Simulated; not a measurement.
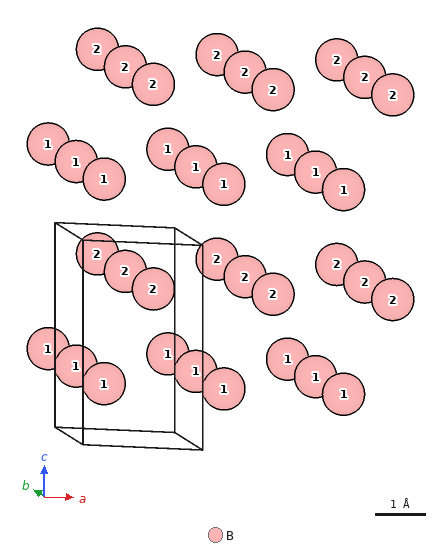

This is a symmetric starting cell of B (made from another compound by putting B in place of In). Style: ball-and-stick. Shown: the cell of the calculation, repeated 3 × 3 × 2 with one cell outlined, slightly off an axis.

Level of theory: DFT PBE, scalar-relativistic, plane waves, PAW. Set-up: plane-wave cutoff 420 eV; k-point mesh 21 × 21 × 10; occupations gaussian; smearing width 0.1 eV; no spin polarisation.

The variant: All lengths are scaled by −1.5 % (volume −4.6 %), the atoms keeping their fractional coordinates. No relaxation follows. The starting cell wasn't computed here and needn't be at equilibrium, so the pressure needn't be due to the change alone.

Input file:
```yaml
crystal:
  lattice:
    - [2.4792528724, 0.0, 0.0]
    - [-1.2396264362, 2.1470959699, 0.0]
    - [0.0, 0.0, 4.0949245166]
  atoms:
    - { symbol: B, position: [0.33333333, 0.66666667, 0.25] }
    - { symbol: B, position: [0.66666667, 0.33333333, 0.75] }
basis:
  ecutwfc: 420
kpoints:
  mp_grid: { grid: [21, 21, 10] }
hamiltonian:
  xc: pbe
scf:
  occupations: { method: gaussian, width: 0.1 }
output:
  forces: true
  stress: true
  eigenvalues: true
  populations: true
```

Q: What is the effect?

A: The pressure is −38.8 GPa (not all of it need come from the change, since the unchanged cell can be under pressure at this level too). The principal stresses (compression positive) are −36.2 GPa along c and −40.1 GPa across it. All forces vanish by symmetry. The space group stays P6_3/mmc (No. 194).

Drawn alike, the variant:

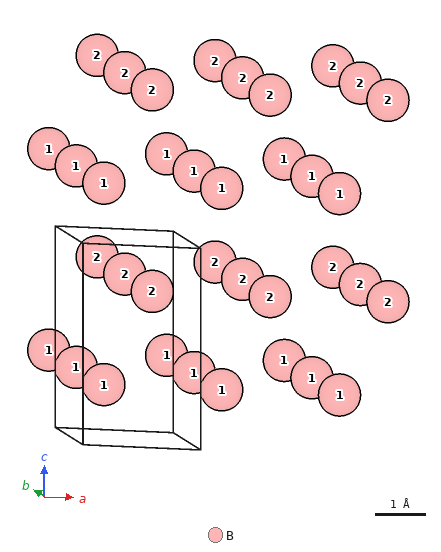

Timing: the PBE single point behind this (2 atoms in its input) took 2.6 s (wall time) on one thread (processor not recorded). The program was a development build.
